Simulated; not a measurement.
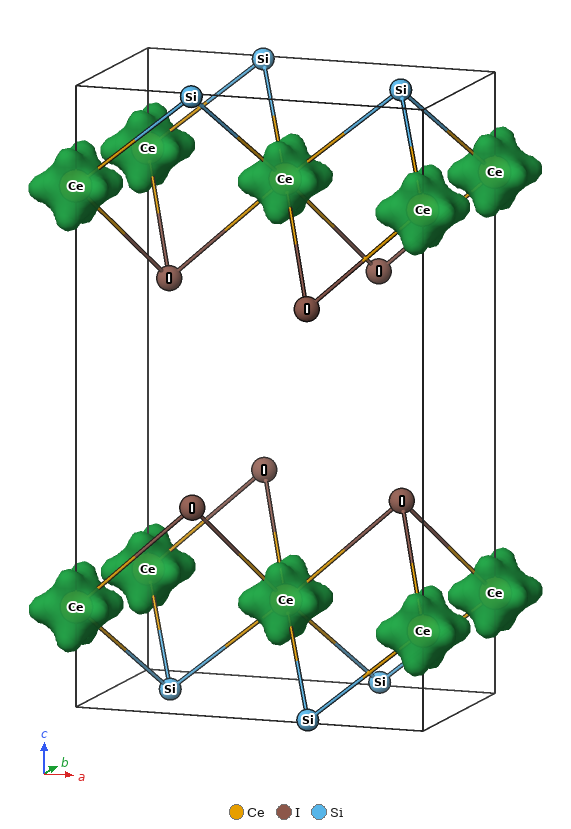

The picture shows: CeSiI. Isosurface of the spin density (up minus down) at +0.15 e/Å³ (green), seen slightly off an axis. Sticks mark near contacts.

Space group C2/m; a cell that goes back to a database of computed crystals (as listed there, or changed since), not necessarily the ambient phase; started from the CeSiI prototype, which need not be the ambient phase; the SCF solution may not be the lowest one; Hubbard U of 5 eV on Ce f only; spin-polarised.

Method: DFT PBE+U, scalar-relativistic, plane waves, PAW.

In a PAW calculation such maps are meaningful between the atoms, not at the nuclei.

### Describe the spin distribution.

The largest spin moments sit on Ce: +1.0 μB (×4) in one cell of 12 atoms: parallel moments (a ferromagnetic arrangement) in this solution. The cell of the calculation (6 atoms) carries 2.0 μB of net spin moment.

Timing: the run behind this (6 atoms in its input, 3 SCF iterations) took 80 s (wall time) on 4 threads of Arm Neoverse V2, with a peak memory of 2.6 GiB. The host was shared, so the time is rough. The program was a development build.
